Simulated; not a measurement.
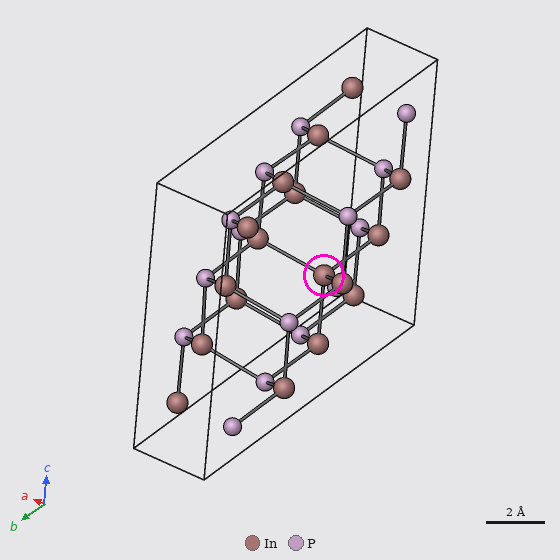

Crystal structure, ball-and-stick style, seen from a general direction. The box is the supercell; atoms on or close to its faces, edges and corners are drawn wherever they repeat. The host is InP, in a cell of 32 sites, and the cell carries a charge of -2. A ring marks the defect's site.

**Spot the defect.**

Indium on a phosphorus site (an antisite). It is bonded to four In in a tetrahedral arrangement at about 2.7 Å.

The atoms were relaxed in the host's cell with DFT PBE, scalar-relativistic, plane waves, PAW.

Time and hardware: the PBE relaxation behind this (32 atoms in its input) needed 56 s (wall time) on 4 threads of Arm Neoverse V2, with a peak memory of 1.8 GiB. The machine was shared, so the time is rough. The program was a development build.
